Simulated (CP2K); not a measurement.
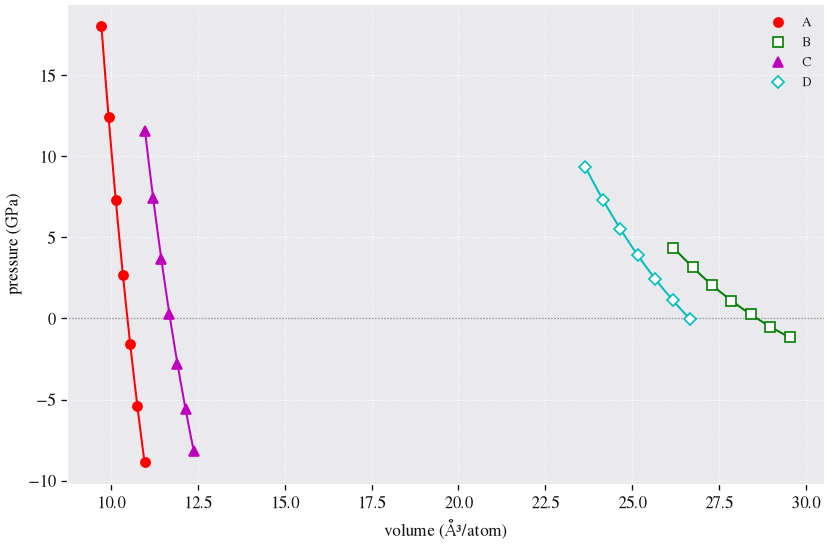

The figure shows the pressure against volume, with one curve for each compound, for BP, CuI, InP and SiC (all in space group F-43m (No. 216)). The labels are replaced by letters.

How it was computed, with CP2K 2026.2: DFT in Gaussian orbitals with a plane-wave density, no spin polarisation; energies at scaled volumes of the given cell, shape and fractions fixed, counted from the fit's minimum, third-order Birch-Murnaghan fit. Level: PBE.

- occupations: Fermi–Dirac
- smearing width: 0.05 eV
- potentials: GTH PBE with UZH TZVP basis
- density cutoff: 6123 eV

**Which letter stands for which compound?**

A: SiC; B: CuI; C: BP; D: InP.

Note: the fit and the printed pressures may not fully agree, or the minimum may lie near the end of the range (InP).

Time and hardware: 4 timed runs behind this (PBE equation of state; inputs of 2 atoms) needed 3.5 to 6.2 min of wall time each, on one thread of Arm Neoverse V1 or Arm Neoverse V2. The hosts were shared with other jobs, which can slow a run.
